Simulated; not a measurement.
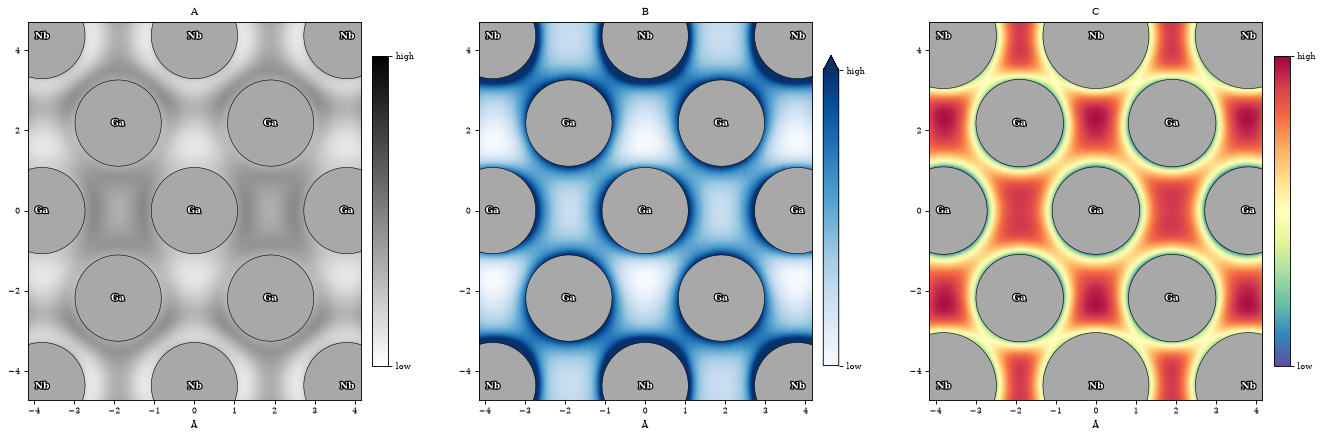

NbGa$_{3}$: 3 fields on the (100) plane of the conventional cell, with unlabelled colour scales. Grey discs cover the atomic cores.

Space group I4/mmm; computed pressure about −7 GPa in this cell.

Computed with DFT, LDA, PAW with the program's default frozen-core files, scalar-relativistic.

> The panels show electron localisation function, electrostatic potential energy of an electron and valence pseudo-density in some order. Assign them.

Panel A: electron localisation function. Panel B: valence pseudo-density. Panel C: electrostatic potential energy of an electron (low next to the atoms, rising into the space between them). From the grid: Nb–Ga (2.90 Å): the density is about 0.25 e/Å³ at the midpoint; the ELF is about 0.30 at the midpoint. Ga–Ga (2.90 Å): the density is about 0.2 e/Å³ at the midpoint; the ELF is about 0.35 at the midpoint.

Cost: the run behind this (4 atoms in its input) took 42 s (wall time) on one thread of Arm Neoverse V1, with a peak memory of 0.62 GiB. The host was shared, so the time is rough. The program was a development build.
